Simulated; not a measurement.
# HfC: superlattices, part 2 of 4

Aim: for HfC, find the formation energy and gap of short-period superlattices.

DFT PBE, scalar-relativistic, plane waves, PAW. Earlier steps stand in the parts before.

## (6) Relaxing it

File input.yaml:

```yaml
crystal:
  lattice:
    - [3.3228757943, 0.0, 0.0]
    - [-1.6614378971, 2.8776948514, 0.0]
    - [0.0, 0.0, 16.2787003491]
  atoms:
    - { symbol: C, position: [0.0, 0.0, 0.0] }
    - { symbol: Zr, position: [0.0, 0.0, 0.25] }
    - { symbol: Hf, position: [0.6666666667, 0.3333333333, 0.0833333333] }
    - { symbol: C, position: [0.3333333333, 0.6666666667, 0.1666666667] }
    - { symbol: Zr, position: [0.3333333333, 0.6666666667, 0.4166666667] }
    - { symbol: C, position: [0.6666666667, 0.3333333333, 0.3333333333] }
    - { symbol: C, position: [1.0, 0.0, 0.5] }
    - { symbol: Zr, position: [0.0, 0.0, 0.75] }
    - { symbol: Zr, position: [0.6666666667, 0.3333333333, 0.5833333333] }
    - { symbol: C, position: [0.3333333333, 0.6666666667, 0.6666666667] }
    - { symbol: Zr, position: [0.3333333333, 0.6666666667, 0.9166666667] }
    - { symbol: C, position: [0.6666666667, 0.3333333333, 0.8333333333] }
basis:
  ecutwfc: 420
kpoints:
  mp_grid: { grid: [12, 12, 4] }
hamiltonian:
  xc: pbe
scf:
  occupations: { method: gaussian, width: 0.1 }
output:
  forces: true
  stress: true
  eigenvalues: true
  populations: true
relax:
  adjacent_minimum: "off"
  f_tol: 0.01
  max_steps: 45
  cell: { stress_tol: 0.05 }
```

Launch:

```console
dft run input.yaml --threads 2 --pin off --max-ram 5120MiB --backend cpu --events-out ev --progress --plain --runs-dir out
```

Standard output, cut to the lines that bear on the results:

```text
Warning: RAYON_NUM_THREADS=2 ignored (pool sized by the plan → 2); use --threads N
[...]
Pseudopotentials: kind: paw
Pseudopotential: C, paw, valence charge 4, recommended cutoff 420 eV (normal), C.paw
Pseudopotential: Zr, paw, valence charge 12, recommended cutoff 420 eV (normal), Zr.paw
Pseudopotential: Hf, paw, valence charge 26, recommended cutoff 420 eV (normal), Hf.paw
Functional definition: PBE
[...]
Crystal: 12 atoms, lattice volume = 155.661 Å³
[...]
relax step   4: F+E_penalty+E_count = -38156.61543073 eV  Δ(F+E_penalty+E_count) = -2.366e-4 eV  max|allowed force component| = 1.165e-2 eV/Å  Δτ_max = 0.0023 Å  P = +0.003 GPa  Ω = 155.659 Å³  energy of the carried Pulay correction = +1.892e-6 eV  (7 SCF iters, dr2 threshold 1.75e-7 eV, accepted)
[...]
SCF iter   4: F=—  HF=-38156.615609 eV  |F-HF|=—  |Δ(HF+E_count)|=   2.33e-6  Δρ=1.44e-5  dr2=1.62e-6  ethr=1.77e-8  ⟨swp⟩=1.1  Hψ=4632  notcnv=0
```

## (7) More of the same log: superlattice of 1 and 5 planes along [1 1 1]

Output, continued:

```text
SCF iter   5: F=—  HF=-38156.615447 eV  |F-HF|=—  |Δ(HF+E_count)|=   1.62e-4  Δρ=8.63e-6  dr2=2.15e-7  ethr=1.47e-9  ⟨swp⟩=2.0  Hψ=6714  notcnv=0
SCF iter   6: F=—  HF=-38156.615447 eV  |F-HF|=—  |Δ(HF+E_count)|=   5.34e-8  Δρ=3.58e-6  dr2=3.52e-8  ethr=1.95e-10  ⟨swp⟩=2.0  Hψ=7960  notcnv=0
SCF iter   7: F=-38156.615447 eV  HF=-38156.615447 eV  |F-HF|=1.38e-9  |Δ(HF+E_count)|=   5.94e-9  Δρ=1.07e-6  dr2=2.05e-9  ethr=7.71e-12  ⟨swp⟩=4.6  Hψ=15270  notcnv=0
SCF 5 converged in 7 iterations: F = -38156.615447 eV  dr2 = 2.05e-9
relax step   5: F+E_penalty+E_count = -38156.61544716 eV  Δ(F+E_penalty+E_count) = -1.643e-5 eV  max|allowed force component| = 2.543e-4 eV/Å  Δτ_max = 0.0008 Å  P = +0.002 GPa  Ω = 155.660 Å³  energy of the carried Pulay correction = +8.672e-7 eV  (7 SCF iters, dr2 threshold 8.49e-9 eV, accepted)
[... 1 set-up line as earlier in the session ...]
iter 1 solved again at ethr=8.52e-8 eV; its pass at ethr=3.10e-3 eV (dr2=9.38e-5 eV) is discarded
SCF iter   1: F=—  HF=-38156.615588 eV  |F-HF|=—  |Δ(HF+E_count)|=         —  Δρ=1.26e-6  dr2=2.34e-9  ethr=8.52e-8  ⟨swp⟩=3.7  Hψ=25734  notcnv=0
eigensolver tolerance schedule: the retry pair's looser diagonalisation over-reported the residual by 39997.06 of it (diagonalisation noise at an unbounded share of the residual, at the tolerance the schedule requests for it); recorded, not acted on — ethr = c·dr2/N_el stays at c = 1.0e-1
SCF iter   2: F=—  HF=-38156.615424 eV  |F-HF|=—  |Δ(HF+E_count)|=   1.64e-4  Δρ=8.00e-7  dr2=1.35e-9  ethr=2.13e-12  ⟨swp⟩=3.9  Hψ=12839  notcnv=0
SCF iter   3: F=—  HF=-38156.615424 eV  |F-HF|=—  |Δ(HF+E_count)|=  2.91e-11  Δρ=4.44e-7  dr2=6.76e-10  ethr=1.23e-12  ⟨swp⟩=2.0  Hψ=5132  notcnv=0
SCF iter   4: F=—  HF=-38156.615424 eV  |F-HF|=—  |Δ(HF+E_count)|=  2.91e-11  Δρ=1.57e-7  dr2=2.05e-10  ethr=1.00e-12  ⟨swp⟩=2.0  Hψ=4692  notcnv=0
SCF iter   5: F=-38156.615424 eV  HF=-38156.615424 eV  |F-HF|=1.24e-10  |Δ(HF+E_count)|=  7.28e-12  Δρ=7.25e-8  dr2=1.15e-10  ethr=1.00e-12  ⟨swp⟩=4.8  Hψ=14566  notcnv=0
SCF 6 converged in 5 iterations: F = -38156.615424 eV  dr2 = 1.15e-10
relax step   6: F+E_penalty+E_count = -38156.61542382 eV  Δ(F+E_penalty+E_count) = +2.334e-5 eV  max|allowed force component| = 2.506e-4 eV/Å  Δτ_max = 0.0000 Å  P = +0.004 GPa  Ω = 155.660 Å³  stress off target by 5.26e-3 GPa  SCF on the basis re-selected at this cell (its energy is not comparable with the rows above)  (5 SCF iters)
basis re-selected at this cell: Δ(F+E_penalty+E_count) = +2.334e-5 eV, ΔP = +0.001 GPa vs the last step (what re-selecting the basis moved, of the pressure what is left beyond the Pulay correction that the steps carried, after the strain that the cell walked since its last selection, with what the two solves' SCF thresholds leave and, on support functions, any second-order correction that the steps lacked; it is no measure of the basis error at this ecutwfc). This SCF's stress stands 5.26e-3 GPa from its target on what of the cell is left free (relax.cell.stress_tol is 5.00e-2 GPa) and its largest allowed force component is 2.51e-4 eV/Å (relax.f_tol is 1.00e-2 eV/Å): within both
SCF converged after 5 iterations
Free energy (F): -38156.615424 eV
Harris-Foulkes:  -38156.615424 eV  (|F-HF|=1.24e-10)
Internal energy: -38156.607078 eV  (E = F + TS)
E sigma→0 (E₀):  -38156.611251 eV
Entropy (-TS):   -0.008346 eV (-0.696 meV/atom)
Fermi energy:    15.662155 eV
--- Per-component energies (eV) ---
  E_band       = -205.194515
  E_kinetic    = 2622.353306
  E_local      = -12344.535797  (includes V_loc(G=0)·N_el)
  E_nonlocal   = -695.227896
  E_hartree    = 5406.350325
  E_xc         = -1405.588795
  E_vxc        = -1590.172765  (∫ρ·V_xc dr)
  E_paw        = -22286.433835  (= ΣΔE_a)
  E_vpaw       = 989.687063  (= ΣTr[D̂ρ^β])
  E_aug_tail   = 0.000171  (compensation charges beyond the density's cutoff)
  E_ewald      = -9453.524556
  E_smearing   = -0.008346  (= −TS)
  E_closure    = 0.000000  (closes the sum)
  Σ components = -38156.615424   (vs F -38156.615424, Δ=0.00e0)
--- Forces (eV/Å), atoms counted from 1 ---
  atom   1  C     -0.00000000    -0.00000000     0.00009803
  atom   2  Zr    -0.00000000    -0.00000000     0.00006172
  atom   3  Hf     0.00000000    -0.00000000     0.00000000
  atom   4  C      0.00000000     0.00000000    -0.00009803
  atom   5  Zr    -0.00000000    -0.00000000    -0.00025062
  atom   6  C     -0.00000000    -0.00000000     0.00019044
  atom   7  C     -0.00000000     0.00000000     0.00004132
  atom   8  Zr     0.00000000     0.00000000     0.00025062
  atom   9  Zr    -0.00000000    -0.00000000     0.00000000
  atom  10  C      0.00000000     0.00000000    -0.00004132
  atom  11  Zr     0.00000000     0.00000000    -0.00006172
  atom  12  C      0.00000000     0.00000000    -0.00019044
  max |Σ_I F_I| component: 7.77e-18 eV/Å
--- Stress (GPa, compression-positive) ---
        0.005265       0.000000       0.000000
        0.000000       0.005265       0.000000
        0.000000       0.000000      -0.000028
  P = ⅓ Tr σ = 0.0035 GPa (0.035 kbar)
--- Band table (eV; the first three rows and the last of 69) ---
  k-point 0: bands = ["-45.4632", "-32.4749", "-32.4661", "-32.4406", "-32.4103", "-32.3846", "-14.2794", "-13.9843", "-13.9843", "-10.9791", "-10.8485", "-10.6282", "-10.4284", "-10.2664", "-10.2664", "-10.2609", "-10.2609", "-10.2512", "-10.2400", "-10.2400", "-10.2160", "-10.2160", "-10.1953", "-10.1953", "4.0763", "4.4838", "4.5699", "4.5876", "4.5876", "4.6100", "4.6100", "4.6346", "4.7272", "4.9397", "6.2318", "6.3178", "7.3674", "10.2260", "11.5965", "11.7014", "12.7064", "12.7064", "13.2249", "13.2249", "13.2542", "13.2542", "14.1834", "14.2223", "14.7579", "14.7579", "14.7723", "14.7723", "16.5905", "16.5908", "16.5908", "16.7628", "16.7670", "16.7670", "17.4989", "17.4989", "17.5956", "17.5956", "17.9249", "17.9916", "18.5130", "18.5130", "19.0184"]
  k-point 1: bands = ["-45.4632", "-32.4749", "-32.4660", "-32.4406", "-32.4103", "-32.3846", "-14.2794", "-13.9843", "-13.9843", "-10.9817", "-10.8413", "-10.6376", "-10.4214", "-10.2665", "-10.2665", "-10.2608", "-10.2608", "-10.2534", "-10.2401", "-10.2401", "-10.2159", "-10.2159", "-10.1953", "-10.1953", "4.0968", "4.4702", "4.5695", "4.5876", "4.5876", "4.6033", "4.6100", "4.6100", "4.6346", "5.1481", "5.8815", "6.6641", "7.2689", "10.3398", "11.1205", "12.2380", "12.7394", "12.7394", "13.0086", "13.0086", "13.5272", "13.5342", "13.5342", "14.3016", "14.3016", "14.8791", "15.2699", "15.2699", "16.1370", "16.2889", "16.2889", "16.9033", "16.9033", "17.1203", "17.2760", "17.2760", "17.7270", "17.8767", "17.8767", "18.1893", "18.6761", "18.6761", "18.7607"]
  k-point 2: bands = ["-45.4632", "-32.4750", "-32.4660", "-32.4406", "-32.4103", "-32.3846", "-14.2794", "-13.9843", "-13.9843", "-10.9842", "-10.8339", "-10.6471", "-10.4146", "-10.2666", "-10.2666", "-10.2606", "-10.2606", "-10.2557", "-10.2402", "-10.2402", "-10.2159", "-10.2159", "-10.1953", "-10.1953", "4.1222", "4.4370", "4.5469", "4.5708", "4.5876", "4.5876", "4.6100", "4.6100", "4.6346", "5.4185", "5.5729", "7.0075", "7.0152", "10.5755", "10.7544", "12.8221", "12.8221", "12.8342", "12.8601", "12.8601", "12.9004", "13.8787", "13.8787", "13.8999", "13.8999", "15.5243", "15.5416", "15.7891", "15.7891", "15.8004", "15.8004", "17.0402", "17.0402", "17.0959", "17.0959", "17.4272", "17.4915", "18.1877", "18.1877", "18.3330", "18.3330", "18.4180", "18.4825"]
  k-point 68: bands = ["-45.4370", "-32.3747", "-32.3747", "-32.3491", "-32.3491", "-32.3476", "-14.3083", "-14.3083", "-14.1709", "-10.8027", "-10.8000", "-10.8000", "-10.7563", "-10.7359", "-10.7359", "-10.6580", "-10.6478", "-10.6478", "-10.6023", "-10.4366", "-10.4366", "-10.3766", "-10.3766", "-10.3729", "4.5651", "4.5651", "4.5797", "4.5935", "4.5935", "4.5986", "4.6183", "6.3888", "6.3888", "6.4492", "6.4495", "6.4519", "6.4519", "11.5524", "11.8945", "11.8945", "11.9747", "11.9747", "11.9770", "13.1291", "13.1446", "13.1446", "13.2575", "13.2576", "13.2576", "13.4652", "13.4703", "13.4734", "13.4734", "13.5218", "13.5218", "18.3605", "18.4447", "18.4500", "18.4500", "18.5603", "18.5603", "19.6062", "19.6064", "19.6064", "19.7193", "19.7193", "19.8432"]
--- Relaxed structure (5 steps of the walk, 4 accepted, 1 SCFs on fresh bases) ---
  F+E_penalty+E_count = -38156.61542382 eV   max|allowed force component| = 2.506e-4 eV/Å   (the final SCF, on the basis selected at the relaxed cell)
  cell:  # Å, volume = 155.6599 Å³
    - [3.3227198053243825, -2.8866115489582594e-11, -4.530225978941206e-21]
    - [-1.6613599026371924, 2.877559761083033, 9.060451957885572e-21]
    - [-2.2193484135448006e-20, 3.844024212036045e-20, 16.280157013493735]
  atoms:
    - { symbol: C, position: [-3.905504213091878e-33, 5.109575614381149e-19, 0.0016271575389609882] }
    - { symbol: Zr, position: [-2.7909568399414234e-33, -3.2317206658196644e-19, 0.2489708501877483] }
    - { symbol: Hf, position: [0.6666666666666665, 0.3333333333333333, 0.08333333333333336] }
    - { symbol: C, position: [0.33333333333333326, 0.6666666666666666, 0.16503950912770565] }
    - { symbol: Zr, position: [0.33333333333333326, 0.6666666666666666, 0.4161610134630238] }
    - { symbol: C, position: [0.6666666666666665, 0.3333333333333333, 0.332511744173801] }
    - { symbol: C, position: [0.9999999999999998, -8.367246612857648e-20, 0.4997335428445874] }
    - { symbol: Zr, position: [-6.739705201565068e-35, 1.5878446158401794e-19, 0.7505056532036428] }
    - { symbol: Zr, position: [0.6666666666666665, 0.3333333333333333, 0.5833333333333333] }
    - { symbol: C, position: [0.33333333333333326, 0.6666666666666666, 0.6669331238220793] }
    - { symbol: Zr, position: [0.33333333333333326, 0.6666666666666666, 0.9176958164789184] }
    - { symbol: C, position: [0.6666666666666665, 0.3333333333333333, 0.8341549224928655] }
--- Löwdin populations: 12 sites ---
  site symbol       q [e]
     0      C      4.7303
     1     Zr     11.2190
     2     Hf     25.2411
     3      C      4.7303
     4     Zr     11.2251
     5      C      4.7325
     6      C      4.7316
     7     Zr     11.2251
     8     Zr     11.2255
     9      C      4.7316
    10     Zr     11.2190
    11      C      4.7325
  spilling = 0.002330 (of n_electrons = 110.000000)
```

It took 3.6 min on 2 threads of Intel Xeon Platinum 8375C at 2.90GHz (Ice Lake), shared host; peak memory 1 GiB.

The steps of the relaxation:

| step | energy from step 1 (eV/cell) | largest force component (eV/Å) | pressure (GPa) | volume (Å³) |
| --- | --- | --- | --- | --- |
| 1 | 0.0000 | 0.3374 | 0.02 | 155.66 |
| 2x | 0.0209 | 0.4616 | 0.02 | 155.68 |
| 3 | -0.0103 | 0.0530 | -0.02 | 155.67 |
| 4 | -0.0106 | 0.0117 | 0.00 | 155.66 |
| 5 | -0.0106 | 0.0003 | 0.00 | 155.66 |
| 6 | -0.0106 | 0.0003 | 0.00 | 155.66 |

Step 1 is the start. Step 6 repeats the geometry before on a plane-wave basis chosen anew for that cell, so the energy can jump there without any move; the table keeps such jumps. 1 step was tried and not accepted (marked x).

| input's cell | before | after | change |
| --- | --- | --- | --- |
| a (Å) | 3.323 | 3.323 | -0.0 % |
| b (Å) | 3.323 | 3.323 | -0.0 % |
| c (Å) | 16.279 | 16.280 | +0.0 % |
| volume (Å³/atom) | 12.97 | 12.97 | -0.0 % |

The largest move, 0.03 Å, apart from the change of the cell, is shared by several atoms, C1 among them.

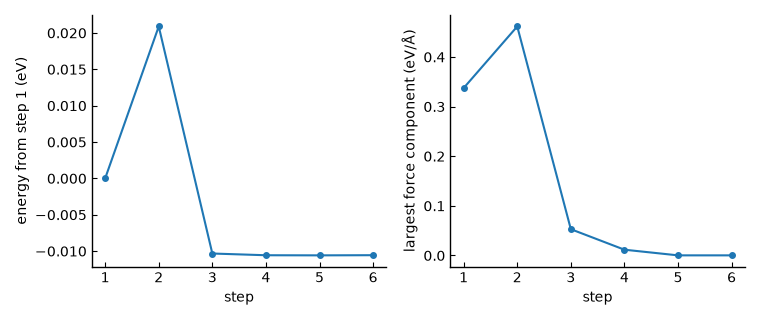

Energy and largest force along the relaxation.

By site:

| atom | Löwdin electrons |
| --- | --- |
| C1 | 4.73 |
| Zr2 | 11.22 |
| Hf3 | 25.24 |
| C4 | 4.73 |
| Zr5 | 11.23 |
| C6 | 4.73 |
| C7 | 4.73 |
| Zr8 | 11.23 |
| Zr9 | 11.23 |
| C10 | 4.73 |
| Zr11 | 11.22 |
| C12 | 4.73 |

The Löwdin counts miss 0.26 of the 110 electrons, which the atomic orbitals do not span, so they are no charges.

Derived from the relaxed structure:

- formation energy (meV/atom): 0.4
- volume (Å³/atom): 12.97
- gap on the mesh (eV): 0

## (8) Building the 1/1 superlattice along [001]

m/n counts planes of the exchanged element. Cell and atoms relax; the formation energy counts from both relaxed end members (-7987.0704 eV an atom, and -2218.2476 eV an atom for ZrC).

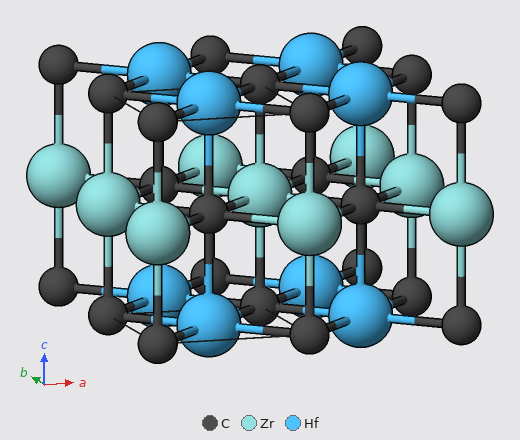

As built, seen slightly off an axis (carbon dark grey, zirconium light teal, hafnium blue). 2×2×1 cells are drawn; atoms on the faces stand again on the opposite ones.

## (9) The relaxation run

File input.yaml:

```yaml
crystal:
  lattice:
    - [3.3093664992, 0.0, 0.0]
    - [0.0, 3.3093664992, 0.0]
    - [0.0, 0.0, 4.6801509861]
  atoms:
    - { symbol: C, position: [0.0, 0.0, 0.0] }
    - { symbol: C, position: [0.5, 0.5, 0.5] }
    - { symbol: Zr, position: [0.0, 0.0, 0.5] }
    - { symbol: Hf, position: [0.5, 0.5, 0.0] }
basis:
  ecutwfc: 420
kpoints:
  mp_grid: { grid: [10, 10, 8] }
hamiltonian:
  xc: pbe
scf:
  occupations: { method: gaussian, width: 0.1 }
output:
  forces: true
  stress: true
  eigenvalues: true
  populations: true
relax:
  adjacent_minimum: "off"
  f_tol: 0.01
  max_steps: 45
  cell: { stress_tol: 0.05 }
```

Launch:

```console
dft run input.yaml --threads 2 --pin off --max-ram 5120MiB --backend cpu --events-out ev --progress --plain --runs-dir out
```

Standard output, cut to the lines that bear on the results:

```text
Warning: RAYON_NUM_THREADS=2 ignored (pool sized by the plan → 2); use --threads N
[...]
[... 5 set-up lines as earlier in the session ...]
[...]
Crystal: 4 atoms, lattice volume = 51.257 Å³
[...]
    - [0.0, 0.0, 4.676934633464841]
  atoms:
    - { symbol: C, position: [-2.637021334027005e-35, 9.093177013886225e-37, 0.0] }
    - { symbol: C, position: [0.5, 0.5, 0.49999999999999994] }
    - { symbol: Zr, position: [4.546588506943113e-36, -9.093177013886225e-37, 0.49999999999999994] }
    - { symbol: Hf, position: [0.5, 0.5, 0.0] }
--- Löwdin populations: 4 sites ---
  site symbol       q [e]
     0      C      4.7307
     1      C      4.7228
     2     Zr     11.2237
     3     Hf     25.2399
  spilling = 0.001801 (of n_electrons = 46.000000)
```

It took 20 s on 2 threads of Intel Xeon Platinum 8375C at 2.90GHz (Ice Lake), shared host; peak memory 0.6 GiB.

Relaxation path:

| step | energy from step 1 (eV/cell) | largest force component (eV/Å) | pressure (GPa) | volume (Å³) |
| --- | --- | --- | --- | --- |
| 1 | 0.0000 | 0.0000 | -0.04 | 51.26 |
| 2 | 0.0000 | 0.0000 | 0.03 | 51.24 |
| 3 | 0.0000 | 0.0000 | 0.03 | 51.24 |

Step 1 is the start. Step 3 repeats the geometry before on a plane-wave basis chosen anew for that cell, so the energy can jump there without any move; the table keeps such jumps.

| input's cell | before | after | change |
| --- | --- | --- | --- |
| a (Å) | 3.309 | 3.310 | +0.0 % |
| b (Å) | 3.309 | 3.310 | +0.0 % |
| c (Å) | 4.680 | 4.677 | -0.1 % |
| volume (Å³/atom) | 12.81 | 12.81 | -0.0 % |

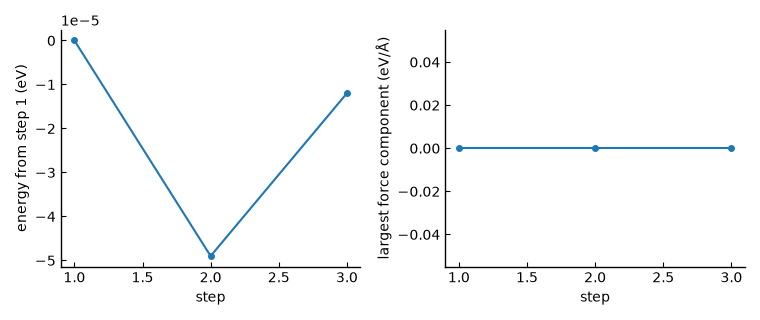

Energy and largest force along the relaxation.

Per atom:

| atom | Löwdin electrons |
| --- | --- |
| C1 | 4.73 |
| C2 | 4.72 |
| Zr3 | 11.22 |
| Hf4 | 25.24 |

## (10) A run with other settings

File input.yaml:

```yaml
crystal:
  lattice:
    - [3.3099877922, 0.0, 0.0]
    - [0.0, 3.3099877922, 0.0]
    - [0.0, 0.0, 4.6769346335]
  atoms:
    - { symbol: C, position: [0.0, 0.0, 0.0] }
    - { symbol: C, position: [0.5, 0.5, 0.5] }
    - { symbol: Zr, position: [0.0, 0.0, 0.5] }
    - { symbol: Hf, position: [0.5, 0.5, 0.0] }
basis:
  ecutwfc: 420
kpoints:
  mp_grid: { grid: [10, 10, 8] }
hamiltonian:
  xc: pbe
scf:
  occupations: { method: gaussian, width: 0.1 }
  max_iter: 80
output:
  forces: true
  eigenvalues: true
  stress: true
magnetization:
  spin_polarized: true
  initial_magnetization: 7
```

Launch:

```console
dft run input.yaml --threads 2 --pin off --max-ram 5120MiB --backend cpu --events-out ev --progress --plain --runs-dir out
```

Standard output, cut to the lines that bear on the results:

```text
Warning: RAYON_NUM_THREADS=2 ignored (pool sized by the plan → 2); use --threads N
[...]
[... 5 set-up lines as earlier in the session ...]
[...]
Crystal: 4 atoms, lattice volume = 51.241 Å³
Basis set: ecut = 420 eV, 1023 PW (Γ), exchange–correlation on 48×48×64 points (8 copies of the dense FFT grid, shifted against one another)
[...]
WARN: the starting moments were not kept: the SCF closed with an absolute magnetisation of 3.6e-6 μB, where they sum to 7 μB in size (4 sites). That is at most 0.1 of that sum. Measured as dr2_m measures the in/out step, that magnetisation stands 2.0e-12 eV from none, at or under the [...]
Free energy (F): -20410.626813 eV
[...]
E sigma→0 (E₀):  -20410.625835 eV
Entropy (-TS):   -0.001955 eV (-0.489 meV/atom)
Fermi energy:    17.436112 eV
[...]
--- Forces (eV/Å), atoms counted from 1 ---
  atom   1  C     -0.00000000     0.00000000     0.00000000
  atom   2  C      0.00000000     0.00000000     0.00000000
  atom   3  Zr     0.00000000     0.00000000     0.00000000
  atom   4  Hf     0.00000000     0.00000000     0.00000000
[...]
--- Stress (GPa, compression-positive) ---
        0.028031       0.000000       0.000000
        0.000000       0.028031       0.000000
        0.000000       0.000000       0.044433
  P = ⅓ Tr σ = 0.0335 GPa (0.335 kbar)
--- Band table (eV; the first three rows and the last of 210) ---
[...]
```

Wall time 26 s (2 threads of Intel Xeon Platinum 8375C at 2.90GHz (Ice Lake), shared host); peak memory 0.66 GiB.

## (11) Can this result be trusted?

The program finished normally, with warnings (seeded moment not kept). Its log warns: «the starting moments were not kept: the SCF closed with an absolute magnetisation of 3.6e-6 μB, where they sum to 7 μB in size (4 sites) ...»

Look at the input: magnetization.spin_polarized is true; magnetization.initial_magnetization is 7. The risk: unrealistic starting moment. The run ends with a total moment of 0.00 μB. No harm here: the energy lies within 1 meV an atom of the sound run's.

To undo it: delete magnetization.spin_polarized and magnetization.initial_magnetization (the default then holds).

| run | ending | energy change | pressure (GPa) | gap (eV) | force (eV/Å) | cycles | time |
| --- | --- | --- | --- | --- | --- | --- | --- |
| step 9 | converged | 0 | 0.0 | 0.00 | 0.00 | - | 20 s |
| altered | converged | 0.0 meV/atom | 0.0 | 0.00 | 0.00 | 12 | 26 s |

With the changed spin polarisation the energy stays within 0.5 meV/atom: no moment survives, so both runs end on the same non-magnetic state.

From the relaxation run:

```
formation energy (meV/atom) : 2.5
volume (Å³/atom)            : 12.81
gap on the mesh (eV)        : 0
```

## (12) Next: the 3/3 superlattice along [001]

It is made as the one before and holds 6 C, 3 Hf, 3 Zr.

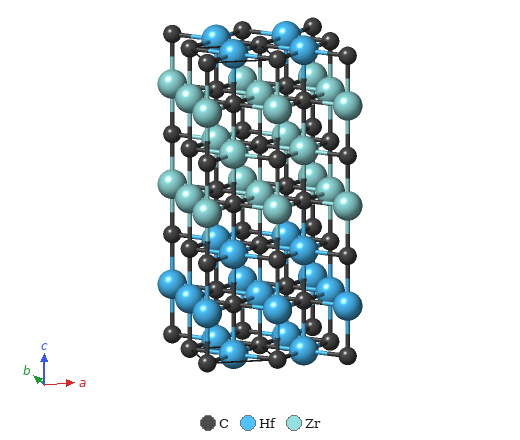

As built, seen slightly off an axis (carbon dark grey, hafnium blue, zirconium light teal). 2×2×1 cells are drawn; atoms on the faces stand again on the opposite ones.

[end of part 2 of 4]
